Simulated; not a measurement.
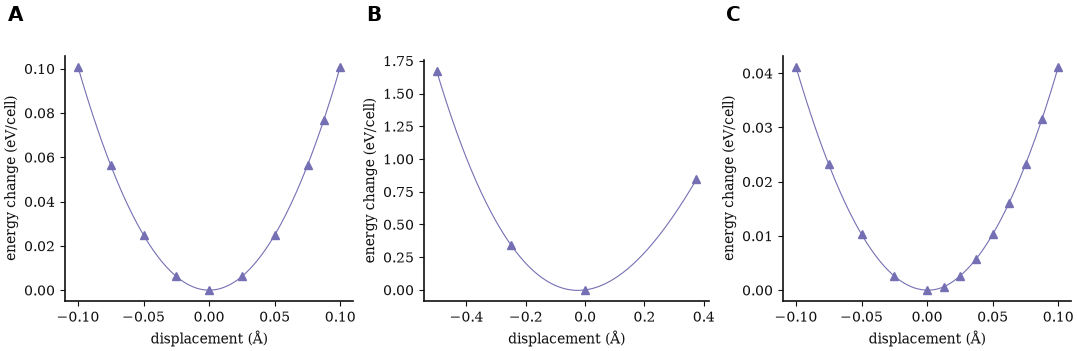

Each panel shows the energy change against displacement for one of these solids: GaSb, F-43m (No. 216), 28.6 Å³/atom, moved element Ga, direction [0.0, 0.0, 1.0]; HfO₂, P4_2/nmc (No. 137), 11.1 Å³/atom, moved element O, direction [0.0, -0.74927, 0.66227]; Si₂Mo, I4/mmm (No. 139), 13.4 Å³/atom, moved element Si, direction [0.70711, -0.70711, 0.0].

How it was computed, with an electronic-structure code: all atoms of one element of a crystal moved along a line, all else fixed, by plane-wave density functional theory with PAW datasets, free energies less that of the undisturbed cell, pressure positive in compression; scalar-relativistic. Level: r2SCAN, no spin polarisation.

Which panel belongs to which solid?

A is HfO₂ (energy change from 0.0000 eV/cell to 0.1009 eV/cell); B is Si₂Mo (energy change from 0.00 eV/cell to 1.67 eV/cell); C is GaSb (energy change from 0.0000 eV/cell to 0.0412 eV/cell).

For GaSb, limits of the calculation: reference crystal is not relaxed.

Cost: 19 of the runs behind this (r2SCAN single point; inputs of 2 to 6 atoms) took 12 s to 4.8 min of wall time each (median 43 s), on 1 to 2 threads of various Intel Xeon processors. The hosts were shared, so the times are rough. The program was a development build.
